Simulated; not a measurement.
System: Hf₂S, space group P6_3/mmc (No. 194).

Starting cell:
```yaml
crystal:
  lattice:
    - [3.34017, 0.00000, 0.00000]
    - [-1.67008, 2.89267, 0.00000]
    - [0.00000, 0.00000, 11.70915]
  atoms:
    - { symbol: Hf, position: [0.66667, 0.33333, 0.89871] }
    - { symbol: Hf, position: [0.33333, 0.66667, 0.39871] }
    - { symbol: Hf, position: [0.66667, 0.33333, 0.60129] }
    - { symbol: Hf, position: [0.33333, 0.66667, 0.10129] }
    - { symbol: S, position: [0.00000, 0.00000, 0.75000] }
    - { symbol: S, position: [0.00000, 0.00000, 0.25000] }
```

Input of one of the runs behind the figure:
```
crystal:
  lattice:
    - [3.3401672238, 0.0, 0.0]
    - [-1.6700836119, 2.8926696687, 0.0]
    - [0.0, 0.0, 11.7091471555]
  atoms:
    - { symbol: Hf, position: [0.6666666667, 0.3333333333, 0.8987137174] }
    - { symbol: Hf, position: [0.3333333333, 0.6666666667, 0.3987137174] }
    - { symbol: Hf, position: [0.6666666667, 0.3333333333, 0.6012862826] }
    - { symbol: Hf, position: [0.3333333333, 0.6666666667, 0.1012862826] }
    - { symbol: S, position: [0.0, 0.0, 0.75] }
    - { symbol: S, position: [0.0, 0.0, 0.25] }
basis:
  ecutwfc: 420
kpoints:
  mp_grid: { grid: [12, 12, 4] }
hamiltonian:
  xc: pbesol
scf:
  occupations: { method: fermi_dirac, width: 0.15 }
output:
  eigenvalues: true
phonons:
  method: dfpt
  eigenvectors: true
```

Launched with:
```bash
dft run input.yaml --threads 2 --pin off --max-ram 6144MiB --backend cpu --events-out ev --progress --plain --runs-dir out
```

How it was computed, with an electronic-structure code: mode Grüneisen parameters, minus d ln(frequency) over d ln(volume), from cells at 0.98 and 1.02 times the rest volume with shape and atoms relaxed, modes matched by rank; plane waves with PAW datasets, Γ-centred k mesh. Level: PBEsol, no spin polarisation.

wave cutoff 420 eV; k mesh 12×12×4; occupations Fermi–Dirac; smearing width 0.15 eV; phonon method linear response; q mesh 1×1×1.

Predict the mode Grüneisen parameters against frequency.

They run from 0.52 to 1.78; none is negative, so every mode shown stiffens under compression.

```tsv
at	frequency (cm⁻¹)	γ
(0 0 0)	73.5	0.52
(0 0 0)	73.5	0.52
(0 0 0)	82.4	1.45
(0 0 0)	82.4	1.45
(0 0 0)	109.8	1.36
(0 0 0)	109.8	1.36
(0 0 0)	115.5	1.45
(0 0 0)	132.5	1.24
(0 0 0)	150.5	1.66
(0 0 0)	265.2	1.44
(0 0 0)	265.2	1.44
(0 0 0)	271.8	1.37
(0 0 0)	271.8	1.37
(0 0 0)	321.9	1.76
(0 0 0)	322.4	1.78
```

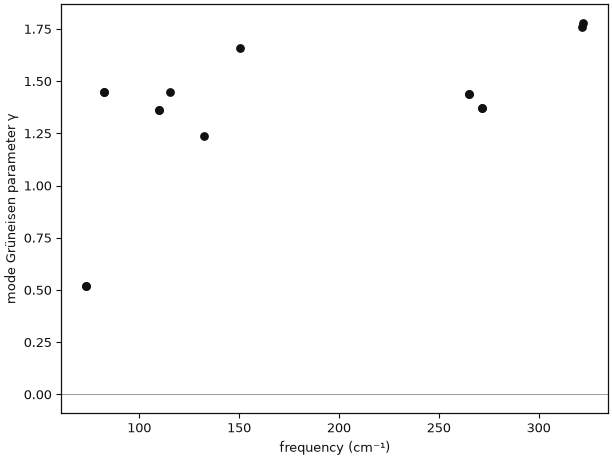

Caveats: metal sensitive to the k mesh.

Wall-clock times: PBEsol cell relaxation (6 atoms), 42 s on 2 threads of Intel Xeon 6975P-C (Granite Rapids); PBEsol fixed-volume relaxation (2 runs, 6 atoms), 91 s to 1.9 min each on 2 threads of Intel Xeon Platinum 8259CL (Skylake/Cascade Lake); PBEsol phonon run (3 runs), 6.2 to 8.7 min each on 2 threads of Intel Xeon Platinum 8259CL (Skylake/Cascade Lake). This isn't a like-for-like benchmark. The hosts were shared with other jobs. The program was a development build.
